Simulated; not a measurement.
System: InSe, space group C2/m (No. 12).

Starting cell:
```yaml
crystal:
  lattice:
    - [5.82639, -2.05465, 0.00000]
    - [5.82639, 2.05465, 0.00000]
    - [-1.72323, 0.00000, 4.77135]
  atoms:
    - { symbol: In, position: [0.88820, 0.88820, 0.04684] }
    - { symbol: In, position: [0.11180, 0.11180, 0.95316] }
    - { symbol: Se, position: [0.66093, 0.66093, 0.66896] }
    - { symbol: Se, position: [0.33907, 0.33907, 0.33104] }
```

How it was computed, with an electronic-structure code: plane-wave DFT, no spin polarisation; energies at scaled volumes of the given cell, shape and fractions fixed, counted from the fit's minimum, third-order Birch-Murnaghan fit. Level: PBEsol.

```
       setting        value
        k mesh        7×7×6
   occupations  Fermi–Dirac
smearing width      0.05 eV
    potentials   built-in PAW
   wave cutoff       420 eV
density cutoff      1680 eV
```

Predict the energy and pressure against volume. The volume takes the values 26.85, 27.42, 27.99, 28.56, 29.13, 29.70, 30.27 Å³/atom.

A third-order Birch–Murnaghan fit gives V0 = 27.91 Å³/atom, B0 = 53.5 GPa and B′ = 4.8. The energy is 7.35 meV/atom at volume 26.85 Å³/atom and 28.46 meV/atom at 30.27 Å³/atom; the lowest computed point is at volume 27.99 Å³/atom (0.03 meV/atom), in a single well. The pressure falls from 2.29 GPa at volume 26.85 Å³/atom to −3.57 GPa at 30.27 Å³/atom, and changes sign near 27.92 Å³/atom.

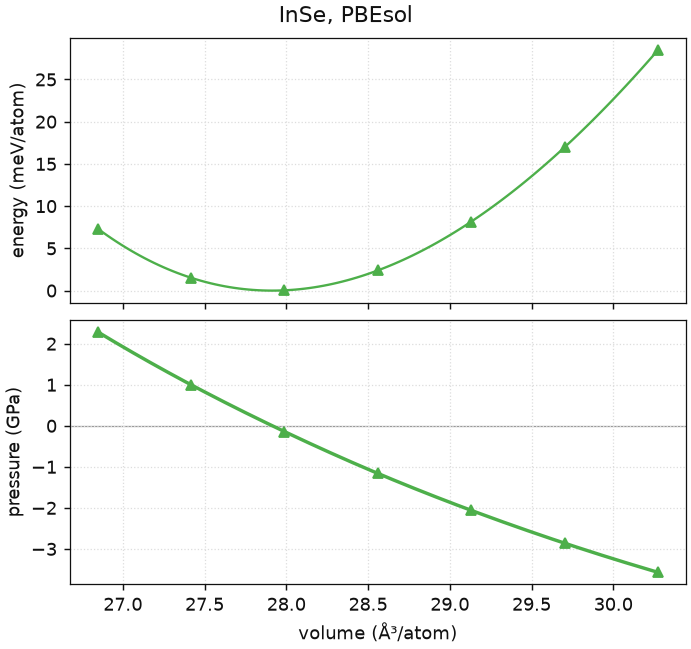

Keep in mind: the atomic fractions, and in a volume scan the shape, are frozen while scaling, which makes layered, chain and framework solids too stiff.

Time and hardware: a run of the PBEsol equation of state behind this (4 atoms in its input) took 94 s of wall time on one thread of Intel Xeon at 2.3 GHz. The host was shared, so the time is rough. The program was a development build.
